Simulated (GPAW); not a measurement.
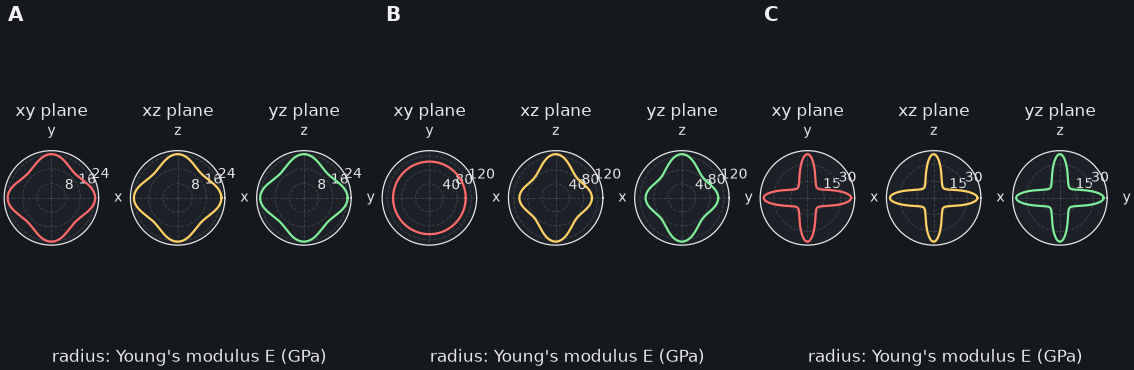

Each panel shows the Young's modulus as a function of direction in the xy, xz and yz planes for one of these solids: CsH, Pm-3m (No. 221), 28.7 Å³/atom; Cu₂O, Pn-3m (No. 224), 13.5 Å³/atom; GaAs, P6_3mc (No. 186), 24.0 Å³/atom.

Computed with GPAW 26.7.0: PAW DFT in plane waves, on a grid or in atomic orbitals, no spin polarisation; elastic constants in Voigt order on the axes of the given cell. Level: PBE.

Match the panels to the solids.

A is Cu₂O (E along x, y, z: 24.2, 24.2, 24.2 GPa); B is GaAs (E along x, y, z: 104, 104, 125 GPa); C is CsH (E along x, y, z: 38.9, 38.9, 38.9 GPa).

Run times: 3 timed runs behind this (PBE elastic-constant; inputs of 2 to 6 atoms) took 88 s to 13 min of wall time each, on one thread of various AMD EPYC, Arm Neoverse and Intel Xeon processors. The hosts were shared with other jobs.
